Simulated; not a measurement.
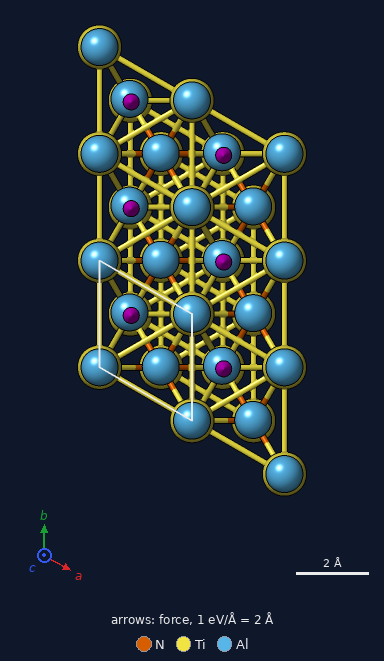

Starting geometry of an interface cell of composition TiAlN with the computed forces as purple arrows. The picture is a ball-and-stick view of the cell of the calculation, repeated 2 × 3 × 1 with one cell outlined, seen along the c axis.

Case: film shifted by (0, 0) in the plane.

Theory: DFT PBE, scalar-relativistic, plane waves, PAW.

Input file:
```yaml
crystal:
  lattice:
    - [3.0029763833, 0.0, 0.0]
    - [-1.5014881916, 2.6006538349, 0.0]
    - [0.0, 0.0, 15.4738203889]
  atoms:
    - { symbol: "N", position: [0.3333333333, 0.6666666667, 0.0323126408] }
    - { symbol: Ti, position: [-0.3333333333, 0.3333333333, 0.1115406494] }
    - { symbol: "N", position: [0.0, 1.0, 0.190768658] }
    - { symbol: Ti, position: [-0.6666666667, 0.6666666667, 0.2699966666] }
    - { symbol: "N", position: [-0.3333333333, 1.3333333333, 0.3492246752] }
    - { symbol: Ti, position: [-1.0, 1.0, 0.4284526838] }
    - { symbol: Al, position: [-1.0, 1.0, 0.6145734948] }
    - { symbol: Al, position: [-1.3380777281, 1.3380777281, 0.759464039] }
    - { symbol: Al, position: [-1.6761554561, 1.6761554561, 0.9043545832] }
basis:
  ecutwfc: 420
kpoints:
  mp_grid: { grid: [12, 12, 2] }
hamiltonian:
  xc: pbe
scf:
  occupations: { method: gaussian, width: 0.1 }
output:
  forces: true
  stress: true
  eigenvalues: true
  populations: true
  write_density: true
  write_potential: true
  elf: true
  volumetric_format: npy
relax:
  adjacent_minimum: "off"
  f_tol: 0.02
  max_steps: 70
  cell: { fix: [a, b, gamma, alpha, beta], stress_tol: 0.15 }
```

Launched with:
```bash
dft run input.yaml --threads 4 --pin off --max-ram 10240MiB --backend cpu --events-out ev --progress --plain --runs-dir out
```

### What follows when this structure is relaxed?

It isn't relaxed: the largest force vector, on Ti2, is 2.96 eV/Å. The final displacements have little in common with the starting forces (cosine between the two patterns 0.12). After 15 accepted moves (17 points after the start) the energy has fallen by 1.130 eV per cell of the calculation. The largest force component goes from 3 to 0.01 eV/Å. Pressure: −6.30 GPa at the start and −0.40 GPa at the end. The line search rejected the trial step at point 10 of the run, counted from 0. At 1 point the geometry stayed and the basis and grid were re-selected for the new cell (energy shift of 5.7 meV per cell of the calculation at most each time). Al7 moves most relative to the cell: 1.61 Å roughly along [−1 1 0]. Largest moves by element: Al 1.61 Å, N 0.22 Å, Ti 0.21 Å. The drawn cell changes as follows: a = b unchanged at 3.003 Å, c 15.474 → 14.860 Å (−4.0 %); the volume changes by −4.0 %. Some distances before and after: N1–Al9 1.981 → 1.871 Å, N1–Ti2 2.123 → 2.020 Å, Ti4–Ti6 3.003 → 2.918 Å, Ti2–Ti4 3.003 → 3.066 Å. Among the angles between lasting bonds that change: Ti2–N1–Ti2 90.0° → 96.0°, Ti2–N1–Al9 126.7° → 120.9°, Ti2–N1–Al9 124.5° → 120.9°. The run took 63 s on 4 threads of AMD EPYC 9R45 96-Core Processor (Zen 5), on a shared host, peak memory 0.74 GiB.
